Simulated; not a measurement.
```
CELL_PARAMETERS angstrom
3.60400 0.00000 0.00000
-1.80200 3.12116 0.00000
0.00000 0.00000 32.39269
ATOMIC_POSITIONS crystal
Se 0.66667 0.33333 0.44824
Zr 0.00000 0.00000 0.50000
Se 0.33333 0.66667 0.55176
```

A point of a scan over the structure, not its minimum; PAW files of the earlier set (soft_1).

All numbers below come from an electronic-structure code, DFT PBE+D3(BJ), scalar-relativistic, plane waves, PAW.

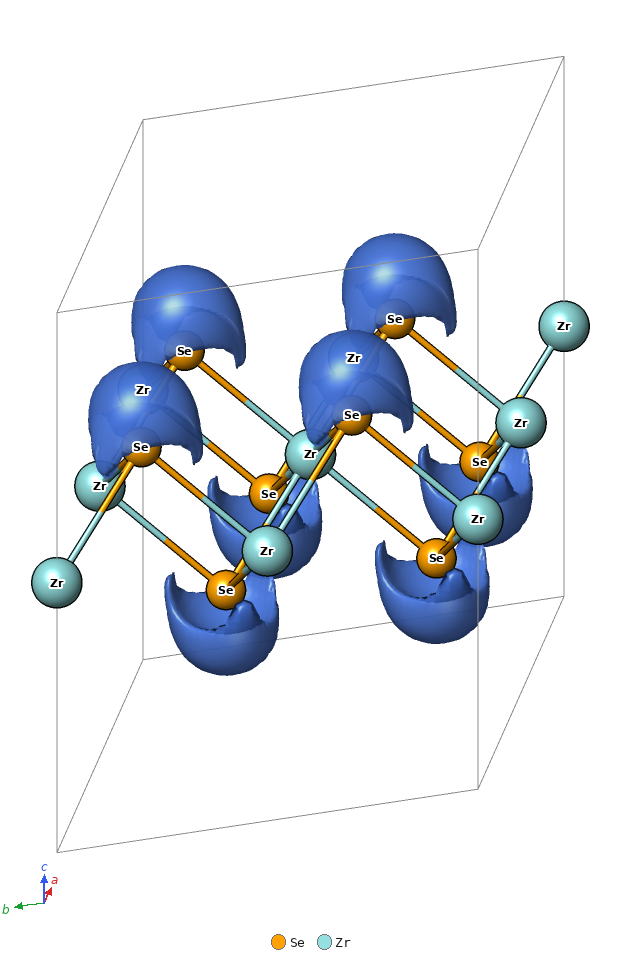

ZrSe$_{2}$ (slab). Isosurface of the ELF at 0.8 (blue), seen at an oblique angle. Core shells and regions of very low density are left out. Sticks mark near contacts.

In a PAW calculation such maps are meaningful between the atoms, not at the nuclei.

**Where are the electrons localised?**

The ELF exceeds this value in two lobes on Se, pointing away from the bonds (lone pairs), counted in one cell of 3 atoms. Counts are for one cell; the picture repeats the cell along the surface. Profiles from the grid: Zr–Se (2.67 Å): the ELF is about 0.45 at the midpoint.

**Metal or insulator at this level of theory?**

It is metallic or semimetallic at this level of theory: no gap opens.

Run time: the PBE+D3(BJ) single point behind this (3 atoms in its input) took 14 s of wall time on one thread of Arm Neoverse V2, with a peak memory of 0.56 GiB. Launch command: `dft run input.yaml --threads 1 --pin off --max-ram 3072MiB --backend cpu --events-out ev --progress --plain --runs-dir out`. The host was shared with other jobs. The program was a development build.
